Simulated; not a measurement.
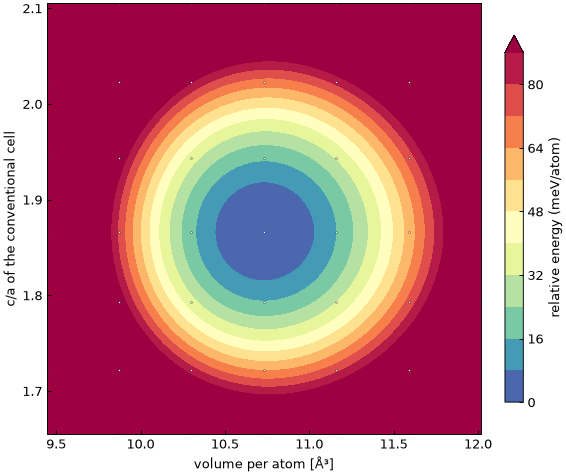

NbN (P6_3/mmc, No. 194; 4 atoms in the cell). The energy is mapped over volume and the cell's shape. Coordinates scanned: (1) volume per atom; (2) c/a of the conventional cell. Nothing is relaxed (symmetry fixes all fractional coordinates). The grid has 7 × 7 points. Points are written as (first, second). All energies are given in meV/atom relative to the lowest grid point. Theory: DFT PBE, scalar-relativistic, plane waves, PAW. Settings: cutoff 520 eV, k-mesh 18×18×8 in the order of the run's cell vectors, gaussian smearing 0.15 eV, no spin polarisation.

In the figure: filled contours, dots at the grid points, one colour for all values above the top of the scale. Between grid points the surface is interpolated.

Where is the minimum, and how stiff is the well along each coordinate?

Answer. The interpolated minimum is at volume per atom ≈ 10.73 Å³, c/a of the conventional cell ≈ 1.867. The curvatures there are about 0.73 eV/(Å³)² and 24 eV, with a cross term of about 0 eV/Å³ (per cell of 4 atoms). Round the minimum the two coordinates are nearly uncoupled.

PAW datasets: the set soft_1.

Cost: the run behind this (4 atoms in its input) took 11 min (wall time) on 2 threads of Arm Neoverse N1. The command was `dft run input.yaml --threads 2 --pin off --max-ram 4096MiB --backend cpu --events-out ev --progress --plain --runs-dir out`. The host was shared, so the time is rough. The program was a development build.
